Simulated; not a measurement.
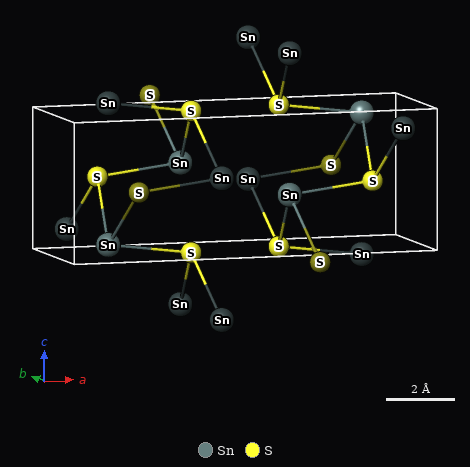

Fig. 1: The structure (ball-and-stick view of the cell of the calculation, seen slightly off an axis; neighbours outside the cell are drawn fainter). Near neighbours in the crystal (not all of them lie inside the picture): Sn has 3 S at 2.61 to 2.72 Å; S has 3 Sn at 2.61 to 2.72 Å.

# SnS: field-gradient calculation

SnS (8 atoms in the cell), computed with DFT, PBE, plane waves, PAW, no spin polarisation.

The structure derives from an entry of the Crystallography Open Database. Figures and captions count atoms from 1; the log counts them from 0 in places.

Log:
```
Sn: output.efg is read without spin–orbit coupling, which moves field gradients at and beside such atoms by some per cent and up to a factor of two; PAW files take it under magnetization.noncollinear and magnetization.spin_orbit
Engine: dft, x86_64-unknown-linux-gnu
Pseudopotentials: kind: paw
Pseudopotential: Sn, paw, valence charge 14, recommended cutoff 420 eV (normal), Sn.paw
Pseudopotential: S, paw, valence charge 6, recommended cutoff 420 eV (normal), S.paw
Functional definition: PBE
  parameter kappa = 0.804
  parameter beta = 0.06672455060314922
  exchange = pbe_x(kappa = kappa, mu = beta*pi^2/3)
  correlation = pbe_c(beta = beta)
Crystal: 8 atoms, lattice volume = 194.479 Å³
Basis set: ecut = 600 eV, 6481 PW (Γ), exchange–correlation on 192×72×72 points (8 copies of the dense FFT grid, shifted against one another)
Bands: 48, of which v1, the nominal top of the filled ones, is band 40 counted from 1 (39 counted from 0)
Symmetry: 8 space group operations
Space group: Pnma (ITA 62), of the structure as read, at distance tolerance 5.8e-5 Å
k-points: 108 of 440
Non-local potential: Sn, projectors of the file, l = 0: 2, l = 1: 2, l = 2: 2, l = 3: 2
Non-local potential: S, projectors of the file, l = 0: 2, l = 1: 2, l = 2: 2
PAW form: soft (Blöchl's): semilocal exchange-correlation on the pseudo side does not see the compensation charge
PAW one-centre angular grid: Sn, 590 points (default); XC on 64 Gauss nodes
PAW one-centre angular grid: S, 110 points (default); XC on 64 Gauss nodes
Initial density: superposition of atomic densities (neutral atoms: chi_scale 0, normalization atom), corrected by the library's trained network
Initial wavefunctions: pseudopotential atomic-orbital guess
Functional: x = pbe(κ = 0.804, μ = 0.2195149727645171), c = pbe(β = 0.06672455060314922)
SCF iter   1: F=—  HF=-27708.688565 eV  |F-HF|=—  |Δ(HF+E_count)|=         —  Δρ=1.53e-3  dr2=5.66e-3  ethr=1.77e-3  ⟨swp⟩=9.1  Hψ=22970  notcnv=2
preconditioner: auto → Resta (q_TF=auto, 2.353 Å⁻¹)  ε∞=3.2  [insulator: Δε(μ)=0.818 eV  Ē_g=16.211 eV  σ=0.020 eV  W_gap=1.00  n_scr=48 (ndim 4)  ℏωp=23.8 eV  f_vac=0.000  D(μ)=0.00/eV (n_scr^D=0)  ε∞_Penn≈3.2]
SCF iter   2: F=—  HF=-27708.690977 eV  |F-HF|=—  |Δ(HF+E_count)|=   2.41e-3  Δρ=1.29e-3  dr2=3.73e-3  ethr=7.07e-6  ⟨swp⟩=7.1  Hψ=18034  notcnv=0  defer=298
SCF iter   3: F=—  HF=-27708.691226 eV  |F-HF|=—  |Δ(HF+E_count)|=   2.49e-4  Δρ=6.30e-4  dr2=7.37e-4  ethr=4.67e-6  ⟨swp⟩=4.2  Hψ=11186  notcnv=0  defer=125
SCF iter   4: F=—  HF=-27708.691584 eV  |F-HF|=—  |Δ(HF+E_count)|=   3.58e-4  Δρ=3.10e-4  dr2=1.54e-4  ethr=9.21e-7  ⟨swp⟩=4.6  Hψ=12703  notcnv=0  defer=55
SCF iter   5: F=—  HF=-27708.691651 eV  |F-HF|=—  |Δ(HF+E_count)|=   6.70e-5  Δρ=1.92e-4  dr2=8.88e-5  ethr=1.93e-7  ⟨swp⟩=4.1  Hψ=16288  notcnv=0  defer=15
SCF iter   6: F=—  HF=-27708.691657 eV  |F-HF|=—  |Δ(HF+E_count)|=   5.96e-6  Δρ=6.45e-5  dr2=1.04e-5  ethr=1.11e-7  ⟨swp⟩=2.8  Hψ=9744  notcnv=0  defer=7
SCF iter   7: F=—  HF=-27708.691662 eV  |F-HF|=—  |Δ(HF+E_count)|=   4.87e-6  Δρ=4.10e-5  dr2=4.64e-6  ethr=1.30e-8  ⟨swp⟩=4.9  Hψ=15824  notcnv=0  defer=4
SCF iter   8: F=—  HF=-27708.691661 eV  |F-HF|=—  |Δ(HF+E_count)|=   1.10e-6  Δρ=2.36e-5  dr2=1.60e-6  ethr=5.80e-9  ⟨swp⟩=2.0  Hψ=9520  notcnv=0  defer=4
iter 9 solved again at ethr=1.30e-10 eV; its pass at ethr=2.00e-9 eV (dr2=1.04e-7 eV) is discarded
SCF iter   9: F=—  HF=-27708.691660 eV  |F-HF|=—  |Δ(HF+E_count)|=   2.57e-7  Δρ=6.53e-6  dr2=1.02e-7  ethr=1.30e-10  ⟨swp⟩=3.2  Hψ=24531  notcnv=0  defer=3
SCF iter  10: F=-27708.691660 eV  HF=-27708.691660 eV  |F-HF|=2.78e-8  |Δ(HF+E_count)|=   3.18e-8  Δρ=3.61e-6  dr2=3.25e-8  ethr=1.28e-10  ⟨swp⟩=2.1  Hψ=9514  notcnv=0  defer=3
the search or the solves at the SCF's close seem to have found levels that the self-consistency loop had missed (the run counts 2). By its estimate they hold under 1e-12 electrons; where the run keeps them, the occupations were computed again with them
SCF 1 converged in 10 iterations: F = -27708.691660 eV  dr2 = 3.25e-8
  Residual-converged pass: ⟨swp⟩=4.0  Hψ=14436  notcnv=0  max |occ|·‖R‖ = 6.5e-6 eV (tolerance 6.7e-6 eV)  dr2=2.27e-8  dr2_onsite=3.97e-9  max |Δocc| = 1.8e-15
  greatest PAW one-centre occupation: 0.992 electrons in one spin orbital (limit 2), on the Sn atom at site 3 (counted from 0), in its partial waves of l = 2
```

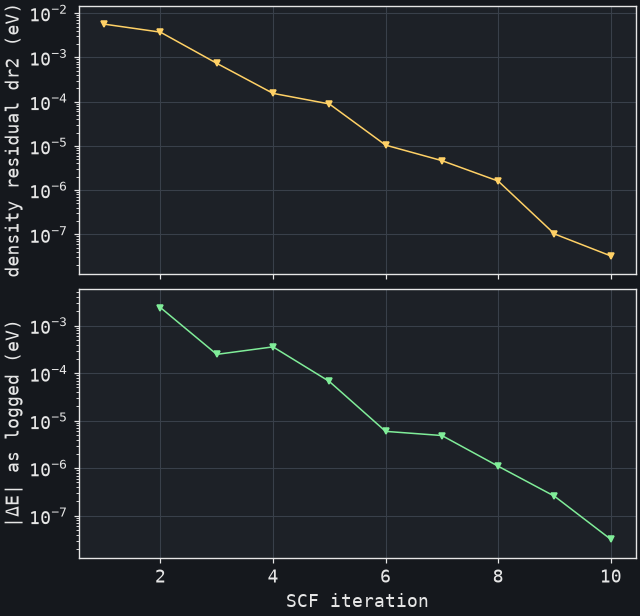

Fig. 2: Convergence of the self-consistent field: density residual dr2 and size of the energy change against the SCF iteration. The residual falls at every step.

```
SCF converged after 10 iterations
Free energy (F): -27708.691660 eV
Harris-Foulkes:  -27708.691660 eV  (|F-HF|=2.78e-8)
Internal energy: -27708.691660 eV  (E = F + TS)
E sigma→0 (E₀):  -27708.691660 eV
Fermi energy:    8.605612 eV
--- Per-component energies (eV) ---
  E_band       = -408.825081
  E_kinetic    = 1167.681792
  E_local      = -4302.799446  (includes V_loc(G=0)·N_el)
  E_nonlocal   = -16.537220
  E_hartree    = 2450.760540
  E_xc         = -1921.063465
  E_vxc        = -735.591634  (∫ρ·V_xc dr)
  E_paw        = -18935.632383  (= ΣΔE_a)
  E_vpaw       = -1423.094910  (= ΣTr[D̂ρ^β])
  E_aug_tail   = 0.000003  (compensation charges beyond the density's cutoff)
  E_ewald      = -6151.101481
  E_smearing   = -0.000000  (= −TS)
  E_closure    = 0.000000  (closes the sum)
  Σ components = -27708.691660   (vs F -27708.691660, Δ=0.00e0)
--- Forces (eV/Å), atoms counted from 1 ---
  atom   1  Sn    -0.07587862    -0.00000000     0.05913364
  atom   2  Sn     0.07587862    -0.00000000     0.05913364
  atom   3  Sn    -0.07587862     0.00000000    -0.05913364
  atom   4  Sn     0.07587862     0.00000000    -0.05913364
  atom   5  S      0.10251269    -0.00000000     0.05720811
  atom   6  S     -0.10251269    -0.00000000     0.05720811
  atom   7  S      0.10251269     0.00000000    -0.05720811
  atom   8  S     -0.10251269     0.00000000    -0.05720811
  max |Σ_I F_I| component: 2.78e-17 eV/Å
--- Stress (GPa, compression-positive) ---
        2.050457       0.000000       0.000000
        0.000000       1.066954      -0.000000
        0.000000      -0.000000       1.261866
  P = ⅓ Tr σ = 1.4598 GPa (14.598 kbar)
--- PAW observables at the nuclei: V_zz in 10²¹ V/m², potentials from the cell's mean, atoms counted from 1 ---
  atom   1  Sn V_zz =   -12.841542   η = 0.1622   by run symmetry: allowed   C_q = +40.9869 MHz
            electrostatic potential = -8171.232269 V   contact ρ = 1236466.181150 e/Å³
  atom   2  Sn V_zz =   -12.841542   η = 0.1622   by run symmetry: allowed   C_q = +40.9869 MHz
            electrostatic potential = -8171.232269 V   contact ρ = 1236466.181150 e/Å³
  atom   3  Sn V_zz =   -12.841542   η = 0.1622   by run symmetry: allowed   C_q = +40.9869 MHz
            electrostatic potential = -8171.232269 V   contact ρ = 1236466.181150 e/Å³
  atom   4  Sn V_zz =   -12.841542   η = 0.1622   by run symmetry: allowed   C_q = +40.9869 MHz
            electrostatic potential = -8171.232269 V   contact ρ = 1236466.181150 e/Å³
  atom   5  S  V_zz =    -2.589653   η = 0.1094   by run symmetry: allowed   C_q = +4.3457 MHz
            electrostatic potential = -1635.251827 V   contact ρ = 19770.490330 e/Å³
  atom   6  S  V_zz =    -2.589653   η = 0.1094   by run symmetry: allowed   C_q = +4.3457 MHz
            electrostatic potential = -1635.251827 V   contact ρ = 19770.490330 e/Å³
  atom   7  S  V_zz =    -2.589653   η = 0.1094   by run symmetry: allowed   C_q = +4.3457 MHz
            electrostatic potential = -1635.251827 V   contact ρ = 19770.490330 e/Å³
  atom   8  S  V_zz =    -2.589653   η = 0.1094   by run symmetry: allowed   C_q = +4.3457 MHz
            electrostatic potential = -1635.251827 V   contact ρ = 19770.490330 e/Å³
--- Band table (eV; the first three rows and the last of 108) ---
  k-point 0: bands = ["-13.0909", "-13.0810", "-13.0755", "-13.0735", "-13.0677", "-13.0618", "-13.0615", "-13.0576", "-13.0563", "-13.0555", "-13.0489", "-13.0354", "-13.0350", "-13.0282", "-13.0136", "-13.0108", "-12.9992", "-12.9974", "-12.9926", "-12.9788", "-5.5667", "-5.2787", "-4.2597", "-3.8126", "1.0227", "2.1489", "2.7381", "3.5264", "3.5366", "4.6286", "4.6937", "4.7173", "4.9973", "5.2667", "5.8072", "6.1693", "6.2975", "6.7654", "7.5177", "7.6177", "9.0127", "11.3825", "11.3906", "11.5181", "11.7864", "11.8982", "12.7722", "13.0974"]
  k-point 1: bands = ["-13.0903", "-13.0801", "-13.0753", "-13.0728", "-13.0684", "-13.0629", "-13.0619", "-13.0562", "-13.0561", "-13.0546", "-13.0484", "-13.0355", "-13.0346", "-13.0284", "-13.0139", "-13.0102", "-12.9998", "-12.9980", "-12.9922", "-12.9791", "-5.5161", "-5.2317", "-4.2499", "-3.8217", "0.8607", "2.0123", "2.6499", "3.1576", "3.4493", "4.6953", "4.7037", "5.0013", "5.0583", "5.5744", "5.8489", "6.2365", "6.3222", "7.0319", "7.3831", "7.6339", "9.0770", "10.9768", "11.4432", "11.5237", "11.6001", "11.7774", "12.8278", "12.8312"]
  k-point 2: bands = ["-13.0884", "-13.0778", "-13.0751", "-13.0712", "-13.0701", "-13.0658", "-13.0630", "-13.0579", "-13.0522", "-13.0502", "-13.0470", "-13.0361", "-13.0339", "-13.0289", "-13.0140", "-13.0090", "-13.0015", "-12.9992", "-12.9911", "-12.9800", "-5.3692", "-5.0953", "-4.2359", "-3.8595", "0.5082", "1.7100", "2.0655", "2.8098", "3.3326", "4.8893", "4.9371", "5.2345", "5.4441", "5.8552", "5.9552", "6.3772", "6.7739", "7.0886", "7.5535", "7.5983", "9.3216", "10.1389", "10.9660", "11.1415", "11.4479", "11.7153", "12.1457", "12.2880"]
  k-point 107: bands = ["-13.0948", "-13.0948", "-13.0936", "-13.0936", "-13.0553", "-13.0553", "-13.0540", "-13.0540", "-13.0419", "-13.0419", "-13.0393", "-13.0393", "-13.0203", "-13.0203", "-13.0176", "-13.0176", "-12.9919", "-12.9919", "-12.9888", "-12.9888", "-4.0714", "-4.0714", "-4.0329", "-4.0329", "1.4769", "1.4769", "1.7229", "1.7229", "3.4118", "3.4118", "3.4210", "3.4210", "4.3742", "4.3742", "4.4538", "4.4538", "6.4386", "6.4386", "6.5021", "6.5021", "10.7980", "10.7980", "11.0616", "11.0616", "12.7214", "12.7214", "12.7888", "12.7888"]
--- Löwdin populations: 8 sites ---
  site symbol       q [e]
     0     Sn     13.5493
     1     Sn     13.5493
     2     Sn     13.5493
     3     Sn     13.5493
     4      S      6.3780
     5      S      6.3780
     6      S      6.3780
     7      S      6.3780
  spilling = 0.003637 (of n_electrons = 80.000000)
```

File populations.tsv:
```
# site	symbol	l	j	q
# orbitals = lowdin
# n_electrons = 80.000000
# spilling = 0.003637
0	Sn	0_5S	-	1.799276
0	Sn	1_5P	-	1.752952
0	Sn	2_4D	-	9.997083
1	Sn	0_5S	-	1.799276
1	Sn	1_5P	-	1.752952
1	Sn	2_4D	-	9.997083
2	Sn	0_5S	-	1.799276
2	Sn	1_5P	-	1.752952
2	Sn	2_4D	-	9.997083
3	Sn	0_5S	-	1.799276
3	Sn	1_5P	-	1.752952
3	Sn	2_4D	-	9.997083
4	S	0_3S	-	1.772715
4	S	1_3P	-	4.605236
5	S	0_3S	-	1.772715
5	S	1_3P	-	4.605236
6	S	0_3S	-	1.772715
6	S	1_3P	-	4.605236
7	S	0_3S	-	1.772715
7	S	1_3P	-	4.605236
```

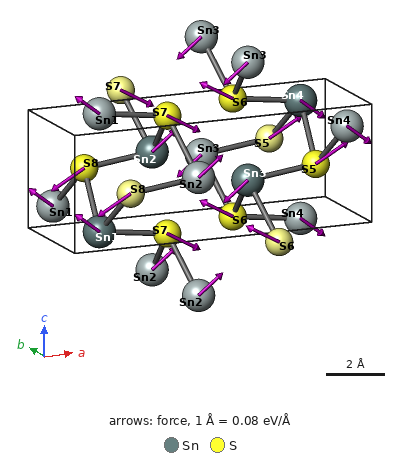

Fig. 3: Forces on the atoms as pink arrows (ball-and-stick view of the cell of the calculation, seen slightly off an axis; neighbours outside the cell are drawn fainter; atoms are numbered from 1 in the order of the input). The largest act on all 4 S atoms (0.12 eV/Å); all 4 Sn atoms (0.10 eV/Å). The geometry is not a stationary point of this energy.

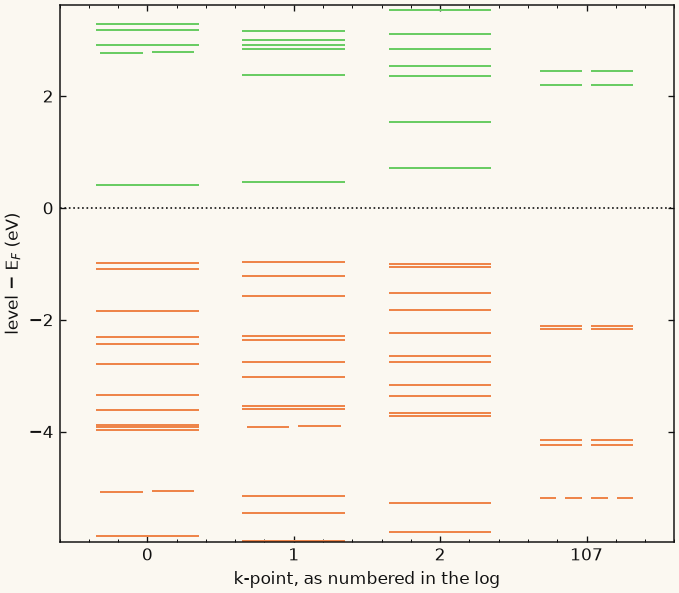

Fig. 4: Kohn–Sham levels near the Fermi level (dotted) at the few k-points that the log prints; levels within 0.02 eV of each other stand side by side. Among these points the highest filled and lowest empty levels are 1.38 eV apart; the gap on the full mesh, 0.83 eV, has an edge at a point that isn't printed.

This output came from the following input.

Input file:
```yaml
crystal:
  lattice:
    - [11.32, 0.0, 0.0]
    - [0.0, 4.05, 0.0]
    - [0.0, 0.0, 4.242]
  atoms:
    - { symbol: Sn, position: [0.122, 0.25, 0.0981] }
    - { symbol: Sn, position: [0.378, 0.75, 0.5981] }
    - { symbol: Sn, position: [0.622, 0.25, 0.4019] }
    - { symbol: Sn, position: [0.878, 0.75, 0.9019] }
    - { symbol: S, position: [0.8507, 0.25, 0.479] }
    - { symbol: S, position: [0.6493, 0.75, 0.979] }
    - { symbol: S, position: [0.3507, 0.25, 0.021] }
    - { symbol: S, position: [0.1493, 0.75, 0.521] }
kpoints:
  mp_grid: { grid: [4, 11, 10] }
scf:
  occupations: { method: fermi_dirac, width: 0.02 }
  mixing: { algorithm: msr1, beta: 0.1, ndim: 4 }
  eigensolver: { kind: davidson }
hamiltonian:
  xc: pbe
  pseudopotentials: { kind: paw }
output:
  forces: true
  stress: true
  populations: true
  efg:
    quadrupole_moments_barn: { Sn: -0.132, S: -0.0694 }
    contact_densities: true
basis:
  ecutwfc: "600 eV"
```

Command:
```bash
dft run input.yaml --threads 1 --pin off --max-ram 3072MiB --backend cpu --events-out ev --progress --plain --runs-dir out
```

Results in brief:

| quantity | value |
| --- | --- |
| outcome | converged |
| space group (tolerance 0.01 Å) | Pnma (62) |
| electrons treated | 80 |
| free energy | −27708.6917 eV |
| Fermi energy | 8.606 eV |
| gap on the k-point mesh | 0.83 eV |
| pressure | 1.46 GPa |
| field gradient V_zz (10²¹ V/m²) | Sn −12.84, Sn −12.84, Sn −12.84, Sn −12.84, S −2.59, S −2.59, S −2.59, S −2.59 |
| largest force (length of the vector) | 0.117 eV/Å |
| hardware | 1 thread of Intel Xeon (Sapphire Rapids), 64 GiB of memory available, shared host |
| wall time | 2.1 min |
| peak memory | 1.1 GiB |

Remarks:

Settings chosen away from the usual ones: basis.ecutwfc = "600 eV", scf.mixing.algorithm = "msr1", scf.mixing.beta = 0.1, scf.mixing.ndim = 4, scf.eigensolver.kind = "davidson". Warnings of the run: the field gradients leave out spin–orbit coupling.
